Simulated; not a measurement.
The cell of SrMg₂Sb₂ (P-3m1, No. 164). Origin of the cell: coordinates from a relaxation in a fixed cell with DFT PBE, scalar-relativistic, plane waves, PAW.

```yaml
crystal:
  lattice:
    - [4.70000, 0.00000, 0.00000]
    - [-2.35000, 4.07032, 0.00000]
    - [0.00000, 0.00000, 7.83000]
  atoms:
    - { symbol: Sr, position: [0.00000, 0.00000, 0.00000] }
    - { symbol: Mg, position: [0.33333, 0.66667, 0.62735] }
    - { symbol: Mg, position: [0.66667, 0.33333, 0.37265] }
    - { symbol: Sb, position: [0.33333, 0.66667, 0.25541] }
    - { symbol: Sb, position: [0.66667, 0.33333, 0.74459] }
```

### Take as void every point where the procrystal density (the sum of the densities of spherically averaged neutral Hartree-Fock atoms) is below 0.005 e/bohr³. From Rb on the atoms have core potentials, so only their outer electrons count. What do the voids look like?

The voids take about 2 % of the cell (2.9 Å³ of 149.8 Å³) and are bounded by about 10 Å² of surface per cell. They are isolated pockets that do not connect across cells.

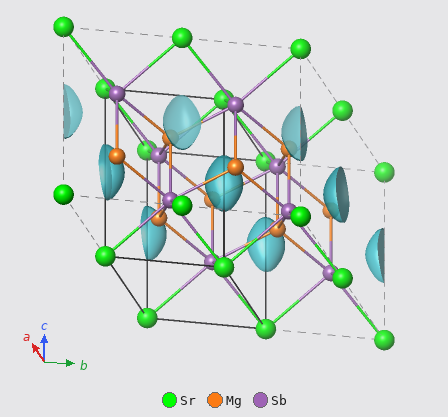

The voids drawn in 2×2×1 cells, view from a free direction. Pale faces close the region where the drawn box cuts it.

Time and hardware: the PBE relaxation behind this (5 atoms in its input) took 26 s of wall time on one thread (processor not recorded). The program was a development build.
